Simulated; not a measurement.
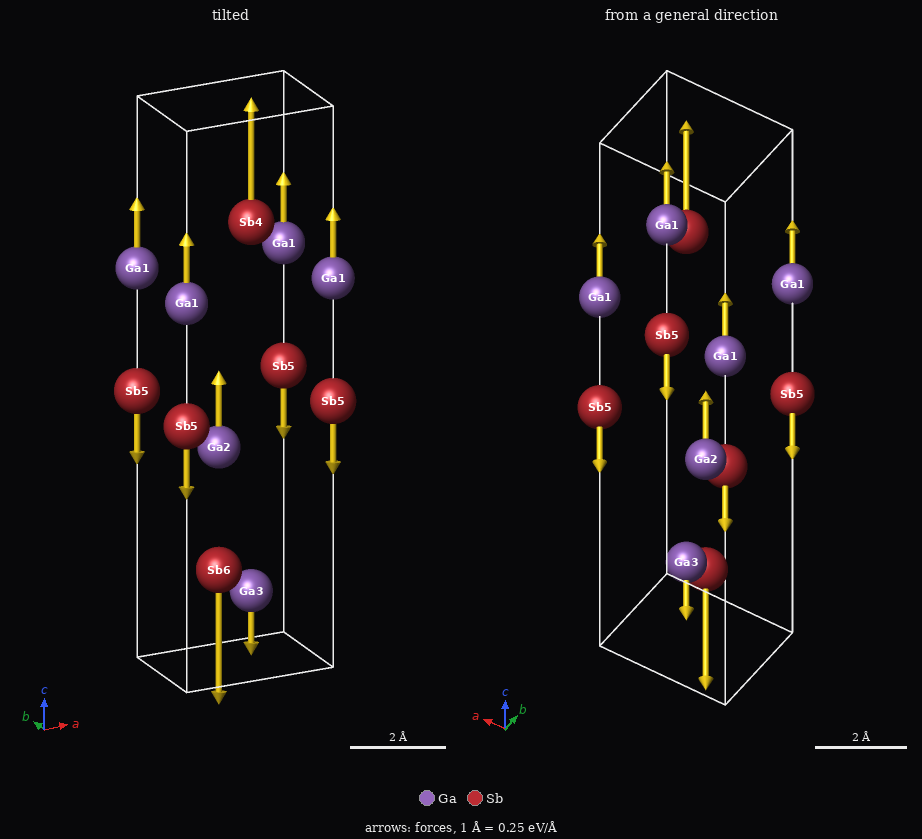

The crystal in a spheres-only representation, seen slightly off an axis and from a general direction. The lines enclose the simulation cell; boundary atoms appear with their images. The arrows are the computed forces on the atoms.

System: GaSb. Theory: DFT PBEsol, scalar-relativistic, plane waves, PAW. Numerical settings: plane waves to 420 eV, k-points on a 16×16×6 grid, Gaussian smearing of 0.15 eV, no spin polarisation.

Could this be the end point of a relaxation?

No. The atoms still feel forces of up to about 0.61 eV/Å, far above a usual threshold of 0.01 to 0.03 eV/Å.

Average the force magnitudes by element.

Mean magnitudes: about Ga 0.28 eV/Å, Sb 0.48 eV/Å.

The cell started as a structure as deposited in the Crystallography Open Database. The crystal was then opened or pressed together across a cut. The program was used for an electronic-structure calculation on it.

The PBEsol single point behind this (6 atoms in its input) needed 69 s (wall time) on 2 threads of virtual AMD Turin (Zen 5), with a peak memory of 1.3 GiB. The host was shared, so the time is rough. The program was a development build.
